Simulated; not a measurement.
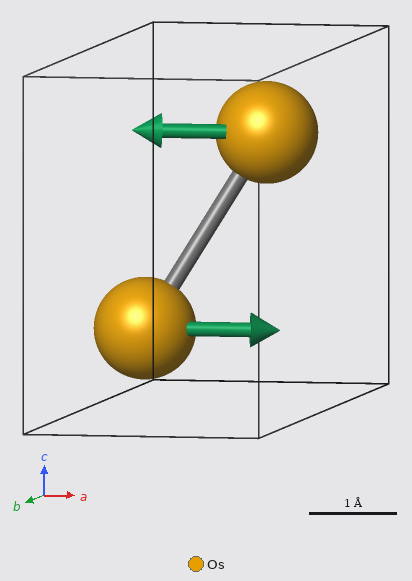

The lowest optical mode of solid Os, space group P6₃/mmc (No. 194), at the zone centre. Displacements are drawn as green arrows; their common scale and sign are arbitrary. Style: ball-and-stick. Shown: the cell of the calculation, from a free direction.

These are results of an electronic-structure code, DFT PBEsol, scalar-relativistic, plane waves, PAW, not measurements. Settings: plane-wave cutoff 420 eV; k-point mesh 18 × 18 × 10; occupations fermi dirac; smearing width 0.15 eV; no spin polarisation.

The frequencies depend somewhat on the k-mesh and the smearing.

**Is this crystal at a minimum with respect to the drawn distortion?**

Yes: this softest mode has a real frequency, and so have all others here. That speaks for this wave vector alone: the rest of the zone isn't judged here. This is the E₂g mode (doubly degenerate; one member of the set is drawn) at 20.8 meV, the lowest optical level, Raman-active by symmetry. All motion is along a; atoms of one kind move against one another, with no net shift of their sublattice.

Time and hardware: the PBEsol phonon run behind this took 70 s of wall time on one thread of Arm Neoverse V1, with a peak memory of 1.1 GiB. Command: `dft run input.yaml --threads 1 --pin off --max-ram 4096MiB --backend cpu --events-out ev --progress --plain --runs-dir out`. The host was shared, so the time is rough. The program was a development build.
